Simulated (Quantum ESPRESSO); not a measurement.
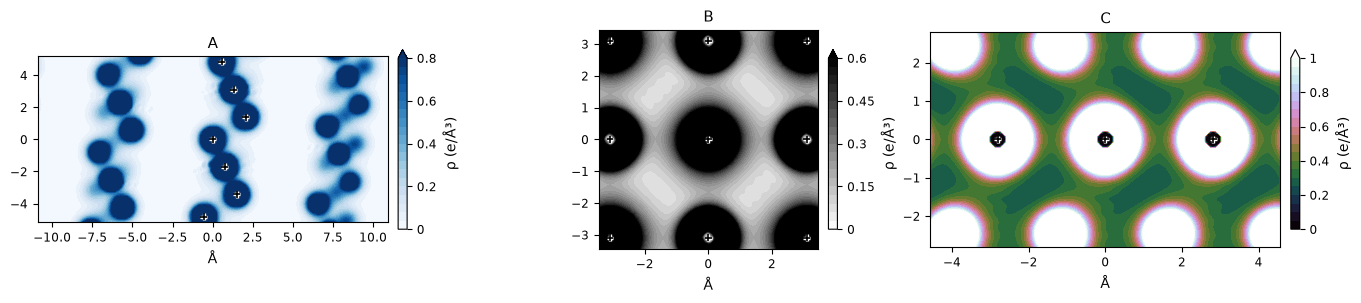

The valence electron density of 3 systems, each on a plane through atoms (crosses mark nuclei in the plane).

Level of theory: Kohn-Sham DFT of a periodic cell, PBEsol, GBRV 1.5 PBEsol (Quantum ESPRESSO 7.5).

System 1: YSb, the (001) plane of the conventional cell. Space group Fm-3m; computed pressure about −2 GPa in this cell.

```
Sb Y
1.0
     6.19000    0.00000    0.00000
     0.00000    6.19000    0.00000
     0.00000    0.00000    6.19000
Sb Y
4 4
Direct
  0.00000 0.00000 0.00000
  0.50000 0.50000 0.00000
  0.50000 0.00000 0.50000
  0.00000 0.50000 0.50000
  0.50000 0.00000 0.00000
  0.00000 0.50000 0.00000
  0.00000 0.00000 0.50000
  0.50000 0.50000 0.50000
```

System 2: NiO$_{2}$, the (111) plane of the conventional cell. Space group R-3m; a structure from a database of computed crystals, not necessarily the ambient phase; not relaxed (largest force 0.4 eV/Å); computed pressure about −4 GPa in this cell; spin-polarised, but the moments vanished.

```cif
data_structure
_symmetry_space_group_name_H-M 'P 1'
_symmetry_Int_Tables_number 1
_cell_length_a 2.8043
_cell_length_b 2.8043
_cell_length_c 20.9229
_cell_angle_alpha 90.000
_cell_angle_beta 90.000
_cell_angle_gamma 120.000
_cell_volume 142.49
loop_
_atom_site_label
_atom_site_type_symbol
_atom_site_fract_x
_atom_site_fract_y
_atom_site_fract_z
_atom_site_occupancy
Ni1 Ni 0.00000 0.00000 0.00000 1
Ni2 Ni 0.66667 0.33333 0.33333 1
Ni3 Ni 0.33333 0.66667 0.66667 1
O1 O 0.33333 0.66667 0.04546 1
O2 O 0.00000 0.00000 0.37879 1
O3 O 0.66667 0.33333 0.71212 1
O4 O 0.33333 0.66667 0.28788 1
O5 O 0.00000 0.00000 0.62121 1
O6 O 0.66667 0.33333 0.95454 1
```

System 3: W, the (010) plane of the conventional cell. Space group Pbcm; a structure from a database of computed crystals, not necessarily the ambient phase; computed pressure about −10 GPa in this cell.

> Match each panel to its system.

Panel A is system 2, NiO$_{2}$: the plane holds Ni and O. Ni–O (1.88 Å): ρ is about 0.81 e/Å³ halfway. Panel B is system 1, YSb: the plane holds Sb and Y. Y–Sb (3.10 Å): ρ at the midpoint is about 0.22 e/Å³. Panel C is system 3, W: the plane holds W. W–W (2.81 Å): ρ is about 0.39 e/Å³ halfway.

Run times: 3 timed runs behind this (PBEsol single point; inputs of 2 to 4 atoms) needed 18 s to 12 min of wall time each, on 2 MPI ranks of Arm Neoverse V2. The hosts were shared with other jobs, which can slow a run.
